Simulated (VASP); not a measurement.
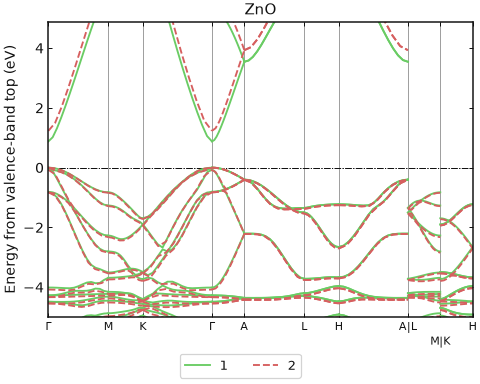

Band structures of wurtzite ZnO, space group P6_3mc (No. 186), 4 atoms in the cell (a = 3.249 Å, c = 5.206 Å (hexagonal axes)), by two methods on the same cell. Each is counted from its own valence-band top.

Question: Which curve is which? The methods: RPBE, r2SCAN.

Answer: 1 is RPBE; 2 is r2SCAN. RPBE gives a gap of 0.88 eV along the path and r2SCAN gives a gap of 1.23 eV along the path.

Settings. RPBE: VASP PAW PBE potentials, release 64 (Zn, O), no spin polarisation, no spin-orbit coupling, 9×9×5 k mesh, 520 eV cutoff, Fermi-Dirac smearing of 0.05 eV (VASP 6.6.1). r2SCAN: VASP PAW PBE potentials, release 64 (Zn, O), no spin polarisation, no spin-orbit coupling, 10×10×6 k mesh, 520 eV cutoff, Gaussian smearing of 0.02 eV (VASP 6.6.1).

The PAW data sets were made with another functional. LDA, GGA and most meta-GGA functionals understate gaps.

Of two timed runs behind this (inputs of 4 atoms), the shorter needed 42 s of wall time and the longer 6.7 min, on one MPI rank of Intel Xeon 6975P-C (Granite Rapids) or Intel Xeon Platinum 8259CL (Skylake/Cascade Lake). The hosts were shared with other jobs, which can slow a run.
